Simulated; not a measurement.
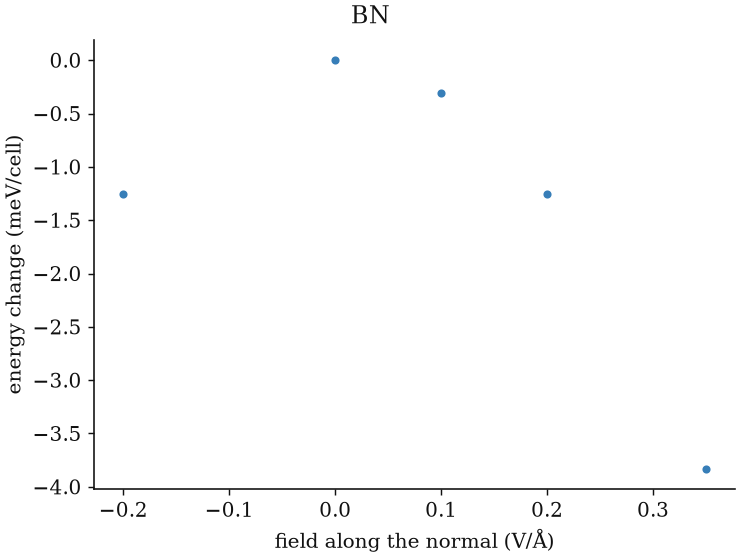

The figure shows the energy change against field along the normal for BN (a slab or sheet, periodic in two directions).

Structure:
```yaml
crystal:
  lattice:
    - [2.50875, 0.00144, 0.00000]
    - [1.25312, 2.17337, 0.00000]
    - [0.00000, 0.00000, 26.00000]
  atoms:
    - { symbol: B, position: [0.49998, 0.49998, 0.50000] }
    - { symbol: N, position: [0.83332, 0.83332, 0.50000] }
```

Computed with an electronic-structure code: a free-standing sheet in an external electric field along +c, atoms held, the sheet is isolated along c, plane waves with PAW datasets, Γ-centred k mesh. Level: PBE with D3(BJ), no spin polarisation.

wave cutoff 420 eV; k mesh 10×10×1; occupations Gaussian; smearing width 0.02 eV; cell kind slab; boundary isolated.

Question: What polarisability and permanent dipole follow from the curve?

Answer: A parabola through the points at small field, E = −pF − αF²/2, gives a polarisability α of 0.063 e·Å²/V per cell and a dipole p of 0.000 e·Å, zero within the fit.

Question: How does the energy change depend on the field?

Answer: Among the computed points it is highest at 0.00 V/Å and falls on both sides, to −1.25 meV/cell at −0.20 V/Å and −3.83 meV/cell at 0.35 V/Å, as the field polarises the system.

Note: gap smaller between mesh points; xc potential rough in thin density.

The computed values:

```tsv
field along the normal (V/Å)	energy change (meV/cell)
-0.20	-1.25
0.00	0.00
0.10	-0.31
0.20	-1.25
0.35	-3.83
```

Run times: 4 timed runs behind this (PBE+D3(BJ) single point; inputs of 2 atoms) needed 8.9 to 9.1 s of wall time each, on one thread (processor not recorded). Launch command: `dft run input.yaml --threads 1 --pin off --max-ram 3072MiB --backend cpu --events-out ev --progress --plain --runs-dir out`. The program was a development build.
